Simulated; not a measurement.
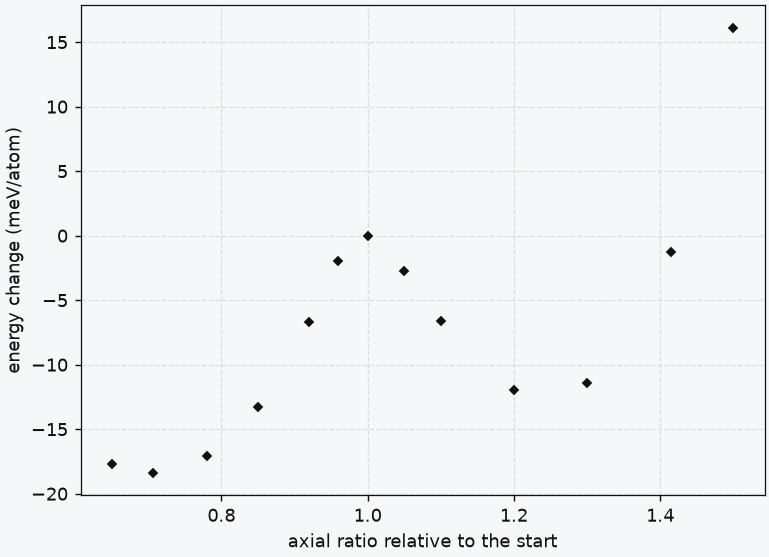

The picture above shows the energy change against relative axial ratio.

Computed with an electronic-structure code: deformation of a crystal at fixed volume, lengths along the axis scaled against those across it, fractional coordinates fixed, by plane-wave density functional theory with PAW datasets, free energies less that of the undisturbed cell, pressure positive in compression; scalar-relativistic. Level: PBE with D3(BJ), no spin polarisation.

### For which of these solids was it computed?
A. Hg, Fm-3m (No. 225), 27.4 Å³/atom, path tetragonal
B. Sb, Fm-3m (No. 225), 26.7 Å³/atom, path trigonal
C. Ag₂F, P-3m1 (No. 164), 14.6 Å³/atom, path axial

A, Hg: energy change from −18.40 meV/atom to 16.13 meV/atom. The others give: Ag₂F, energy change from 0.00 meV/atom to 94.56 meV/atom; Sb, energy change from −203 meV/atom to 1929 meV/atom.

For Ag₂F, limits of the calculation: no spin polarisation, a magnetic state may lie lower; reference crystal is not relaxed; the atomic fractions, and in a volume scan the shape, are frozen while scaling, which makes layered, chain and framework solids too stiff.

For Hg, limits of the calculation: reference crystal is not relaxed.

For Sb, limits of the calculation: reference crystal is not relaxed.

Run times: 22 of the runs behind this (PBE+D3(BJ) single point) took 2.1 to 23 s of wall time each (median 5.4 s), on one thread (processor not recorded). Launch command: `dft run input.yaml --threads 1 --pin off --max-ram 1228MiB --backend cpu --events-out ev --progress --plain --runs-dir out`. The program was a development build.
